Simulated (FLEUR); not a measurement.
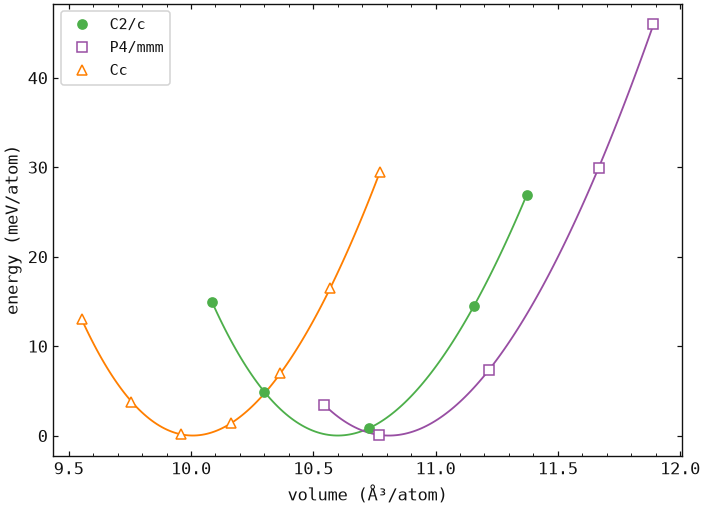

Energy against volume, with one curve for each structure, for CuO. Each energy curve has its own zero, so the curves don't rank the structures.

Settings that differ: C2/c: k mesh 9×9×5; P4/mmm: k mesh 7×7×7; Cc: k mesh 10×10×5.

The fitted equilibrium volumes, smallest first, are Cc 10.007, C2/c 10.600, P4/mmm 10.809 Å³/atom. The fitted bulk moduli, smallest first, are P4/mmm 162.6, C2/c 174.7, Cc 185.2 GPa.

How it was computed, with FLEUR MaX-R8.1 (later development tree): all-electron LAPW DFT, no spin polarisation; energies at scaled volumes of the given cell, shape and fractions fixed, counted from the fit's minimum, third-order Birch-Murnaghan fit. Level: PBEsol.

occupations Fermi–Dirac; smearing width 0.05 eV; potentials all electron.

Limits of the calculation: the atomic fractions, and in a volume scan the shape, are frozen while scaling, which makes layered, chain and framework solids too stiff.
